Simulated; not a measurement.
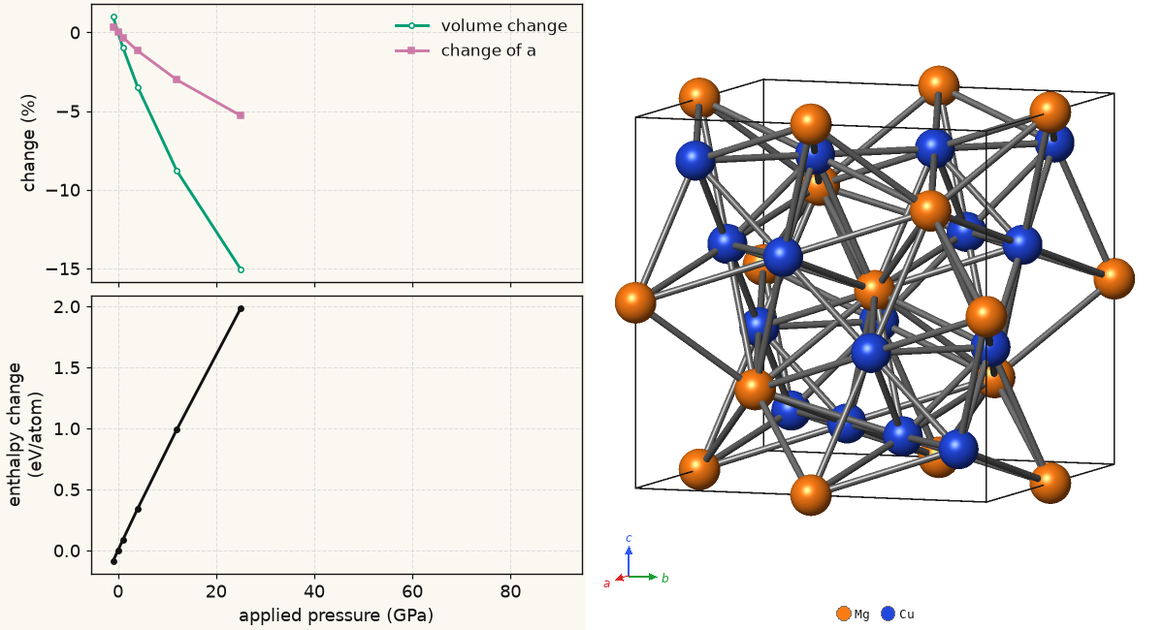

The plot gives the computed volume change, change of a and enthalpy change against applied pressure for MgCu₂, space group Fd-3m (No. 227). The conventional cell is drawn beside the plot.

Starting cell:
```
Mg Cu
1.0
     0.00000    3.46770    3.46770
     3.46770    0.00000    3.46770
     3.46770    3.46770    0.00000
Mg Cu
2 4
Direct
  0.00000 0.00000 0.00000
  0.25000 0.25000 0.25000
  0.62500 0.62500 0.62500
  0.12500 0.62500 0.62500
  0.62500 0.62500 0.12500
  0.62500 0.12500 0.62500
```

Calculation: volume, enthalpy and cell of a crystal along a series of hydrostatic pressures at zero temperature, keeping its symmetry; changes are against the given cell; the k mesh follows the cell and the gap; plane waves with PAW datasets, Γ-centred k mesh; energies extrapolated to zero smearing. Level: PBEsol, no spin polarisation.

wave cutoff 420 eV; occupations Gaussian; k mesh at zero pressure 10×10×10; smearing width at zero pressure 0.1 eV.

The change of b equals the change of a; the change of c equals the change of a.

The points at applied pressure 50 GPa and 90 GPa are left out of the plot. What values does the calculation give there?

```tsv
applied pressure (GPa)	volume change (%)	change of a (%)	enthalpy change (eV/atom)
50	-22.96	-8.33	3.73
90	-30.74	-11.52	6.26
```

Keep in mind: far from the equilibrium volume.

Cost: 8 timed runs behind this (inputs of 6 atoms) took 31 to 55 s of wall time each (median 44 s), on one thread of AMD EPYC 7R43 (Zen 3) or Arm Neoverse V2. For example: PBEsol cell relaxation, 46 s. Launch command: `dft run input.yaml --threads 1 --pin off --max-ram 2560MiB --backend cpu --events-out ev --progress --plain --runs-dir out`. The hosts were shared, and the program was a development build.
